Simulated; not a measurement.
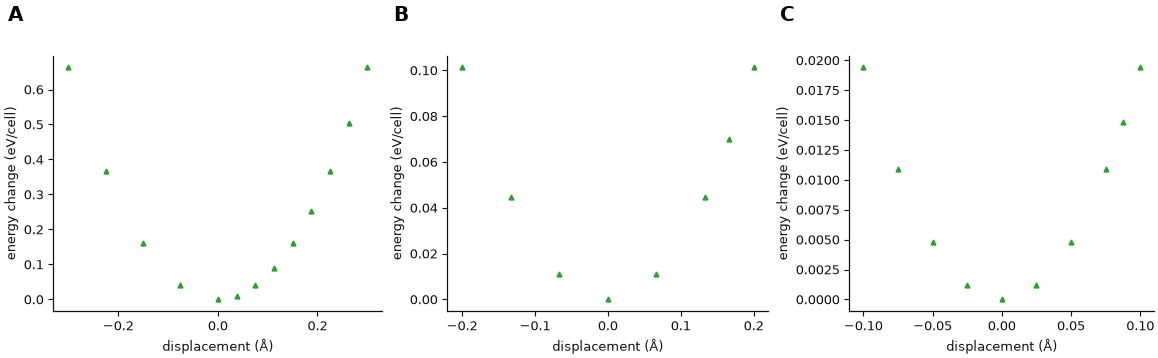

Each panel shows the energy change against displacement for one of these solids: Pt, Fm-3m (No. 225), 15.0 Å³/atom, direction [0.70711, 0.70711, 0.0], moved atom 1; SrTiO₃, I4/mcm (No. 140), 12.2 Å³/atom, direction [0.0, 0.0, 1.0], moved atom 7; TiAl₃, I4/mmm (No. 139), 15.9 Å³/atom, direction [0.0, 0.0, 1.0], moved atom 2.

How it was computed, with an electronic-structure code: one atom of a crystal moved along a line, all else fixed, by plane-wave density functional theory with PAW datasets, free energies less that of the undisturbed cell, pressure positive in compression; scalar-relativistic. Level: PBE, no spin polarisation.

Q: Which panel belongs to which solid?

A: A is Pt (energy change from 0.0000 eV/cell to 0.6638 eV/cell); B is SrTiO₃ (energy change from 0.0000 eV/cell to 0.1014 eV/cell); C is TiAl₃ (energy change from 0.0000 eV/cell to 0.0194 eV/cell).

For Pt, limits of the calculation: reference crystal is not relaxed.

Timing: 20 of the runs behind this (PBE single point; inputs of 4 to 10 atoms) needed 16 s to 2.5 min of wall time each (median 97 s), on 1 to 2 threads of Arm Neoverse V2 or Intel Xeon at 2.5 GHz (Skylake/Cascade Lake). The hosts were shared, so the times are rough. The program was a development build.
